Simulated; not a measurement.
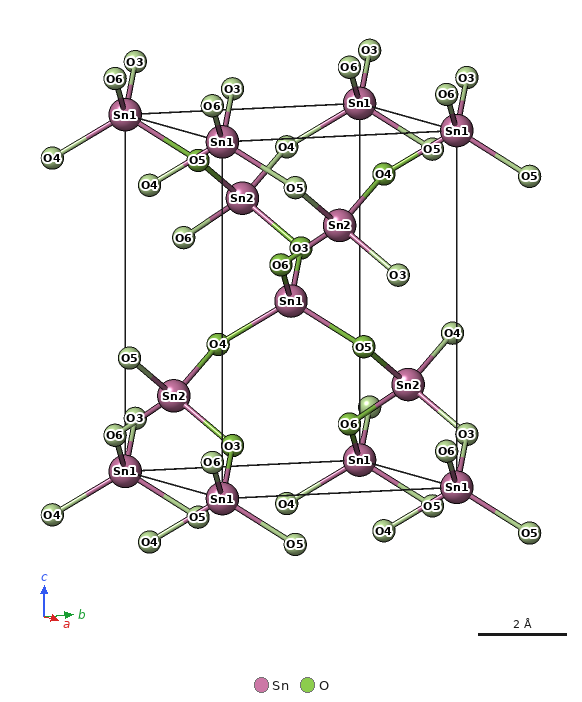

**Figure 1.** The structure as given in the input (ball-and-stick view of the cell 2 times as large as that of the calculation, set on its symmetry axes, seen slightly off an axis; neighbours outside the cell are drawn fainter; atoms are numbered from 1 in the order of the input). An atom can appear more than once, as a periodic image. Near neighbours in the periodic cell (some may lie outside the picture): Sn has 4 O at 1.97 Å; O has 2 Sn at 1.97 Å.

# From SnO2 to SiO2

System: SnO2 (I-42d, 6 atoms in the cell).
Method of run 1: DFT PBE, scalar-relativistic, plane waves, PAW, no spin polarisation.
System of run 2: SiO2 (I-42d, 6 atoms in the cell).

On run 1: The structure was made by swapping elements on the sites of another compound; it need not be a known phase. On run 2: The structure derives from a Materials Project entry. Text and figures count atoms from 1; the logs count them from 0 in places.

## Input, run 1
```yaml
crystal:
  lattice:
    - [-2.896138645, 2.896138645, 4.1000439941]
    - [2.896138645, -2.896138645, 4.1000439941]
    - [2.896138645, 2.896138645, -4.1000439941]
  atoms:
    - { symbol: Sn, position: [0.0, 0.0, 0.0] }
    - { symbol: Sn, position: [0.75, 0.25, 0.5] }
    - { symbol: O, position: [0.375, 0.2717455007, 0.3967455007] }
    - { symbol: O, position: [1.0217455007, 0.625, 0.8967455007] }
    - { symbol: O, position: [0.7282544993, 0.125, 0.1032544993] }
    - { symbol: O, position: [0.875, -0.0217455007, 0.6032544993] }
basis:
  ecutwfc: 420
kpoints:
  mp_grid: { grid: [8, 8, 8] }
hamiltonian:
  xc: pbe
scf:
  occupations: { method: gaussian, width: 0.02 }
output:
  forces: true
  stress: true
  eigenvalues: true
  write_density: true
  write_potential: true
  elf: true
  volumetric_format: npy
relax:
  adjacent_minimum: "off"
  f_tol: 0.01
  max_steps: 60
  cell: { stress_tol: 0.1 }
```

Command:
```bash
dft run input.yaml --threads 1 --pin off --max-ram 2560MiB --backend cpu --events-out ev --progress --plain --runs-dir out
```

Hardware: 1 thread of Arm Neoverse V1, 24 GiB of memory available, shared host.

## Output, shortened to warnings, some set-up lines, iterations and results (run 1)
```
Basis set: ecut = 420 eV, 2733 PW (Γ), exchange–correlation on 80×80×80 points (8 copies of the dense FFT grid, shifted against one another)
Symmetry: 8 space group operations
k-points: 59 of 512 (time reversal used)
Initial density: superposition of atomic densities (neutral atoms: chi_scale 0, normalization atom), corrected by the library's trained network
[...]
SCF iter   1: F=—  HF=-14316.027243 eV  |F-HF|=—  |Δ(HF+E_count)|=         —  Δρ=2.75e-3  dr2=7.09e-3  ethr=1.77e-3  ⟨swp⟩=6.6  Hψ=8627  notcnv=0
SCF iter   2: F=—  HF=-14316.028145 eV  |F-HF|=—  |Δ(HF+E_count)|=   9.02e-4  Δρ=1.23e-3  dr2=9.20e-4  ethr=1.36e-5  ⟨swp⟩=2.5  Hψ=4193  notcnv=0  defer=113
SCF iter   3: F=—  HF=-14316.028282 eV  |F-HF|=—  |Δ(HF+E_count)|=   1.37e-4  Δρ=5.42e-4  dr2=1.67e-4  ethr=1.77e-6  ⟨swp⟩=2.0  Hψ=2594  notcnv=0  defer=113
SCF iter   4: F=—  HF=-14316.028539 eV  |F-HF|=—  |Δ(HF+E_count)|=   2.58e-4  Δρ=1.38e-4  dr2=1.78e-5  ethr=3.22e-7  ⟨swp⟩=2.1  Hψ=2578  notcnv=0  defer=113
SCF iter   5: F=—  HF=-14316.028568 eV  |F-HF|=—  |Δ(HF+E_count)|=   2.90e-5  Δρ=2.77e-5  dr2=1.31e-6  ethr=3.43e-8  ⟨swp⟩=2.5  Hψ=3092  notcnv=0  defer=113
[... 20 lines ...]
SCF iter   3: F=—  HF=-14316.029426 eV  |F-HF|=—  |Δ(HF+E_count)|=   9.12e-5  Δρ=1.02e-5  dr2=3.13e-8  ethr=3.16e-10  ⟨swp⟩=2.0  Hψ=2612  notcnv=0
SCF iter   4: F=—  HF=-14316.029432 eV  |F-HF|=—  |Δ(HF+E_count)|=   5.11e-6  Δρ=9.29e-7  dr2=4.25e-10  ethr=6.03e-11  ⟨swp⟩=2.0  Hψ=2832  notcnv=0
SCF iter   5: F=-14316.029432 eV  HF=-14316.029432 eV  |F-HF|=4.73e-11  |Δ(HF+E_count)|=   1.06e-9  Δρ=1.84e-7  dr2=3.51e-11  ethr=1.00e-12  ⟨swp⟩=7.2  Hψ=9643  notcnv=0
SCF 4 converged in 5 iterations: F = -14316.029432 eV  dr2 = 3.51e-11
relax step   4: F+E_penalty+E_count = -14316.02943150 eV  Δ(F+E_penalty+E_count) = -2.837e-3 eV  max|allowed force component| = 5.506e-3 eV/Å  Δτ_max = 0.0000 Å  P = -0.012 …
basis re-selected at this cell: Δ(F+E_penalty+E_count) = -2.837e-3 eV, ΔP = +0.030 GPa vs the last step (what re-selecting the basis moved, of the pressure what is left beyond the Pulay correction that the steps carried, after the strain that the cell walked since its last selection, with what the …
SCF converged after 5 iterations
Free energy (F): -14316.029432 eV
Harris-Foulkes:  -14316.029432 eV  (|F-HF|=4.73e-11)
Internal energy: -14316.029432 eV  (E = F + TS)
E sigma→0 (E₀):  -14316.029432 eV
Fermi energy:    1.907248 eV
--- Per-component energies (eV) ---
  E_band       = -515.638112
  E_kinetic    = 1070.194462
  E_local      = -5536.344638  (includes V_loc(G=0)·N_el)
  E_nonlocal   = 133.128199
  E_hartree    = 2629.273721
  E_xc         = -1051.455387
  E_vxc        = -558.426060  (∫ρ·V_xc dr)
  E_paw        = -8923.934661  (= ΣΔE_a)
  E_vpaw       = -882.746883  (= ΣTr[D̂ρ^β])
  E_aug_tail   = 0.009609  (compensation charges beyond the density's cutoff)
  E_ewald      = -2636.900737
  E_smearing   = -0.000000  (= −TS)
  E_closure    = 0.000000  (closes the sum)
  Σ components = -14316.029432   (vs F -14316.029432, Δ=0.00e0)
--- Forces (eV/Å), atoms counted from 1 ---
  atom   1  Sn    -0.00000000    -0.00000000    -0.00000000
  atom   2  Sn    -0.00000000     0.00000000     0.00000000
  atom   3  O     -0.00550569    -0.00000000    -0.00000000
  atom   4  O      0.00000000    -0.00550569     0.00000000
  atom   5  O      0.00000000     0.00550569    -0.00000000
  atom   6  O      0.00550569    -0.00000000     0.00000000
  max |Σ_I F_I| component: 7.29e-17 eV/Å
--- Stress (GPa, compression-positive) ---
        0.003876       0.000000       0.000000
        0.000000       0.003876      -0.000000
        0.000000      -0.000000      -0.043857
  P = ⅓ Tr σ = -0.0120 GPa (-0.120 kbar)
--- Relaxed structure (3 steps of the walk, 3 accepted, 1 SCFs on fresh bases) ---
  F+E_penalty+E_count = -14316.02943150 eV   max|allowed force component| = 5.506e-3 eV/Å   (the final SCF, on the basis selected at the relaxed cell)
  cell:  # Å, volume = 138.5854 Å³
    - [-2.908987229265277, 2.908987229265277, 4.094246529189424]
    - [2.908987229265277, -2.908987229265277, 4.094246529189424]
    - [2.908987229265277, 2.908987229265277, -4.094246529189424]
  atoms:
[...]
```

For run 2 the input was changed thus:
```diff
-    - [-2.896138645, 2.896138645, 4.1000439941]
-    - [2.896138645, -2.896138645, 4.1000439941]
-    - [2.896138645, 2.896138645, -4.1000439941]
+    - [-2.4772904627, 2.4772904627, 3.6556712422]
+    - [2.4772904627, -2.4772904627, 3.6556712422]
+    - [2.4772904627, 2.4772904627, -3.6556712422]
-    - { symbol: Sn, position: [0.0, 0.0, 0.0] }
-    - { symbol: Sn, position: [0.75, 0.25, 0.5] }
-    - { symbol: O, position: [0.375, 0.2717455007, 0.3967455007] }
-    - { symbol: O, position: [1.0217455007, 0.625, 0.8967455007] }
-    - { symbol: O, position: [0.7282544993, 0.125, 0.1032544993] }
-    - { symbol: O, position: [0.875, -0.0217455007, 0.6032544993] }
+    - { symbol: Si, position: [0.0, 0.0, 0.0] }
+    - { symbol: Si, position: [0.75, 0.25, 0.5] }
+    - { symbol: O, position: [0.375, 0.22178613, 0.34678613] }
+    - { symbol: O, position: [0.97178613, 0.625, 0.84678613] }
+    - { symbol: O, position: [0.77821387, 0.125, 0.15321387] }
+    - { symbol: O, position: [0.875, 0.02821387, 0.65321387] }
-  mp_grid: { grid: [8, 8, 8] }
+  mp_grid: { grid: [6, 6, 6] }
-  f_tol: 0.01
-  max_steps: 60
-  cell: { stress_tol: 0.1 }
+  f_tol: 0.005
+  max_steps: 80
+  cell: { stress_tol: 0.05 }
```

Predict how the results change.

The total energies belong to different systems, so their difference says nothing on which is more stable or more accurate. The gap on the mesh goes from 2.30 to 5.74 eV. The volume per atom goes from 23.10 to 15.52 Å³. The SCF takes 41 iterations over all geometry steps against 22. The irreducible k-points go from 59 to 30. On the same kind of shared host run 2 took about 0.52 times as long.

## Output, shortened to warnings, some set-up lines, iterations and results (run 2)
```
Basis set: ecut = 420 eV, 1769 PW (Γ), exchange–correlation on 72×72×72 points (8 copies of the dense FFT grid, shifted against one another)
Symmetry: 8 space group operations
k-points: 30 of 216 (time reversal used)
Initial density: superposition of atomic densities (neutral atoms: chi_scale 0, normalization atom), corrected by the library's trained network
[...]
SCF iter   1: F=—  HF=-3548.171434 eV  |F-HF|=—  |Δ(HF+E_count)|=         —  Δρ=9.25e-4  dr2=1.89e-4  ethr=1.77e-3  ⟨swp⟩=7.1  Hψ=3939  notcnv=0
SCF iter   2: F=—  HF=-3548.174040 eV  |F-HF|=—  |Δ(HF+E_count)|=   2.61e-3  Δρ=5.34e-4  dr2=8.80e-5  ethr=5.90e-7  ⟨swp⟩=3.0  Hψ=1765  notcnv=0  defer=50
SCF iter   3: F=—  HF=-3548.174481 eV  |F-HF|=—  |Δ(HF+E_count)|=   4.41e-4  Δρ=2.13e-4  dr2=1.51e-5  ethr=2.75e-7  ⟨swp⟩=2.0  Hψ=988  notcnv=0  defer=50
SCF iter   4: F=—  HF=-3548.174557 eV  |F-HF|=—  |Δ(HF+E_count)|=   7.62e-5  Δρ=6.65e-5  dr2=2.41e-6  ethr=4.72e-8  ⟨swp⟩=2.0  Hψ=1090  notcnv=0  defer=50
SCF iter   5: F=—  HF=-3548.174556 eV  |F-HF|=—  |Δ(HF+E_count)|=   6.13e-7  Δρ=2.54e-5  dr2=2.80e-7  ethr=7.55e-9  ⟨swp⟩=2.0  Hψ=970  notcnv=0  defer=50
[... 47 lines ...]
SCF iter   3: F=—  HF=-3548.209435 eV  |F-HF|=—  |Δ(HF+E_count)|=   1.19e-4  Δρ=1.75e-5  dr2=3.94e-8  ethr=6.26e-10  ⟨swp⟩=2.0  Hψ=1036  notcnv=0
SCF iter   4: F=—  HF=-3548.209448 eV  |F-HF|=—  |Δ(HF+E_count)|=   1.29e-5  Δρ=1.41e-6  dr2=4.01e-10  ethr=1.23e-10  ⟨swp⟩=2.0  Hψ=1102  notcnv=0
SCF iter   5: F=-3548.209448 eV  HF=-3548.209448 eV  |F-HF|=4.38e-10  |Δ(HF+E_count)|=   4.67e-8  Δρ=1.97e-7  dr2=1.72e-11  ethr=1.00e-12  ⟨swp⟩=7.9  Hψ=3554  notcnv=0
SCF 8 converged in 5 iterations: F = -3548.209448 eV  dr2 = 1.72e-11
relax step   8: F+E_penalty+E_count = -3548.20944843 eV  Δ(F+E_penalty+E_count) = -2.511e-3 eV  max|allowed force component| = 2.849e-3 eV/Å  Δτ_max = 0.0000 Å  P = +0.024 …
basis re-selected at this cell: Δ(F+E_penalty+E_count) = -2.511e-3 eV, ΔP = +0.022 GPa vs the last step (what re-selecting the basis moved, of the pressure what is left beyond the Pulay correction that the steps carried, after the strain that the cell walked since its last selection, with what the …
SCF converged after 5 iterations
Free energy (F): -3548.209448 eV
Harris-Foulkes:  -3548.209448 eV  (|F-HF|=4.38e-10)
Internal energy: -3548.209448 eV  (E = F + TS)
E sigma→0 (E₀):  -3548.209448 eV
Fermi energy:    3.400635 eV
--- Per-component energies (eV) ---
  E_band       = -195.915643
  E_kinetic    = 802.617978
  E_local      = -2380.294365  (includes V_loc(G=0)·N_el)
  E_nonlocal   = 239.672741
  E_hartree    = 884.051625
  E_xc         = -407.745480
  E_vxc        = -473.151619  (∫ρ·V_xc dr)
  E_paw        = -1662.199155  (= ΣΔE_a)
  E_vpaw       = -152.873848  (= ΣTr[D̂ρ^β])
  E_aug_tail   = 0.010370  (compensation charges beyond the density's cutoff)
  E_ewald      = -1024.323163
  E_smearing   = -0.000000  (= −TS)
  E_closure    = 0.000000  (closes the sum)
  Σ components = -3548.209448   (vs F -3548.209448, Δ=0.00e0)
--- Forces (eV/Å), atoms counted from 1 ---
  atom   1  Si     0.00000000     0.00000000    -0.00000000
  atom   2  Si    -0.00000000     0.00000000     0.00000000
  atom   3  O     -0.00284942    -0.00000000     0.00000000
  atom   4  O      0.00000000    -0.00284942     0.00000000
  atom   5  O      0.00000000     0.00284942    -0.00000000
  atom   6  O      0.00284942    -0.00000000     0.00000000
  max |Σ_I F_I| component: 9.37e-17 eV/Å
--- Stress (GPa, compression-positive) ---
        0.014472       0.000000       0.000000
        0.000000       0.014472      -0.000000
        0.000000      -0.000000       0.042336
  P = ⅓ Tr σ = 0.0238 GPa (0.238 kbar)
--- Relaxed structure (6 steps of the walk, 6 accepted, 2 SCFs on fresh bases) ---
  F+E_penalty+E_count = -3548.20944843 eV   max|allowed force component| = 2.849e-3 eV/Å   (the final SCF, on the basis selected at the relaxed cell)
  cell:  # Å, volume = 93.1186 Å³
    - [-2.5131486292553977, 2.5131486292553977, 3.685870636398435]
    - [2.5131486292553977, -2.5131486292553977, 3.685870636398435]
    - [2.5131486292553977, 2.5131486292553977, -3.685870636398435]
  atoms:
[...]
```

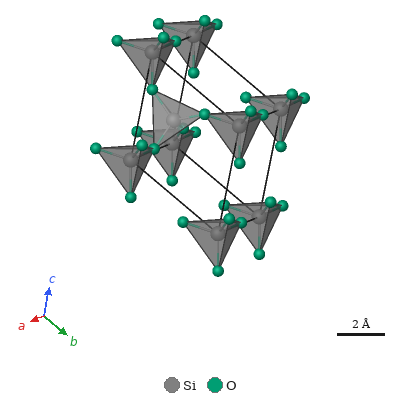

**Figure 2.** The input structure of run 2 (polyhedral view of the cell of the calculation, seen slightly off an axis; polyhedra are completed across the faces of the cell). An atom can appear more than once, as a periodic image.

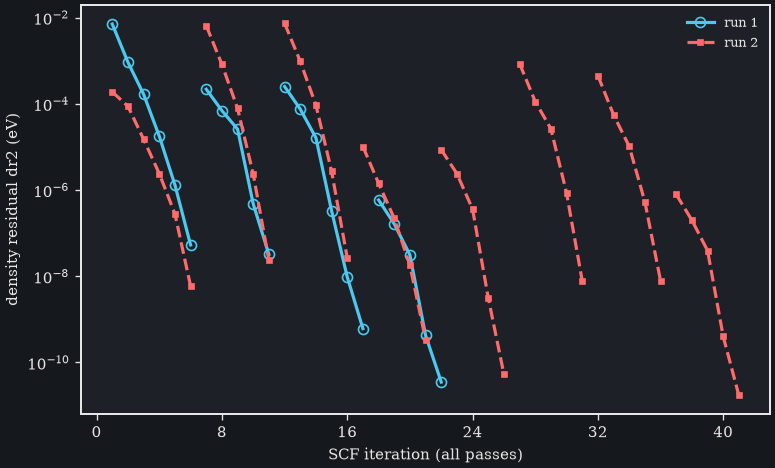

**Figure 3.** Convergence of the two runs: density residual dr2 against the SCF iteration. A break in a curve parts two SCF passes. Run 1 takes 22 iterations in all, and run 2 takes 41.

## The two runs side by side

| quantity | run 1 | run 2 |
| --- | --- | --- |
| outcome | converged | converged |
| free energy per atom (eV) | −2386.0049 | −591.3682 |
| gap on the mesh (eV) | 2.30 | 5.74 |
| pressure (GPa) | −0.01 | 0.02 |
| volume per atom (Å³) | 23.10 | 15.52 |
| largest force (eV/Å) | 0.006 | 0.003 |
| SCF iterations | 22 | 41 |
| irreducible k-points | 59 | 30 |
| wall time (shared host) | 1.9 min | 60 s |
